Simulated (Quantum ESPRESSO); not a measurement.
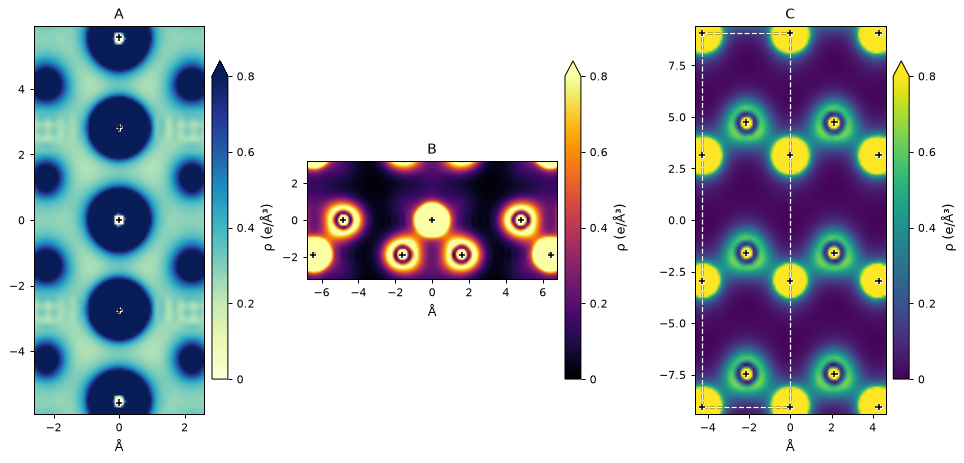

The valence electron density of 3 systems, each on a plane through atoms (crosses mark nuclei in the plane).

These are results of Kohn-Sham DFT of a periodic cell, PBEsol, GBRV 1.5 PBEsol (Quantum ESPRESSO 7.5), not measurements.

System 1: MoSe2, the (110) plane of the conventional cell. Space group P6₃/mmc; not relaxed (largest force 0.8 eV/Å); computed pressure about 3 GPa in this cell.

System 2: NbRh, the (011) plane of the conventional cell. Space group Pmma; not relaxed (largest force 0.7 eV/Å).

System 3: In2GaAs3, the (100) plane of the conventional cell. Space group I-4m2; a cell that goes back to a database of computed crystals (as listed there, or changed since), not necessarily the ambient phase; computed pressure about −3 GPa in this cell.

```xyz
12
Lattice="4.2804 0.0000 0.0000 0.0000 4.2804 0.0000 0.0000 0.0000 18.1201" Properties=species:S:1:pos:R:3 pbc="T T T"
In    0.0000    0.0000   12.0180
In    2.1402    2.1402    2.9579
In    0.0000    0.0000    6.1021
In    2.1402    2.1402   15.1622
As    0.0000    2.1402    7.6925
As    2.1402    0.0000   16.7524
As    0.0000    2.1402    1.3675
As    2.1402    0.0000   10.4276
As    2.1402    0.0000    4.5300
As    0.0000    2.1402   13.5901
Ga    0.0000    0.0000    0.0000
Ga    2.1402    2.1402    9.0601
```

> Which map belongs to which system?

Panel A is system 2, NbRh: the plane holds Rh and Nb. Nb–Rh (2.74 Å): the density is about 0.34 e/Å³ at the midpoint. Panel B is system 1, MoSe2: the plane holds Mo and Se. Mo–Se (2.49 Å): ρ at the midpoint is about 0.56 e/Å³. Panel C is system 3, In2GaAs3: the plane holds In, As and Ga. Ga–As (2.54 Å): the density is about 0.42 e/Å³ at the midpoint.

Timing: 3 timed runs behind this (PBEsol single point; inputs of 4 to 6 atoms) took 40 s to 30 min of wall time each, on 2 MPI ranks of various Arm Neoverse and Intel Xeon processors. The hosts were shared with other jobs, which can slow a run.
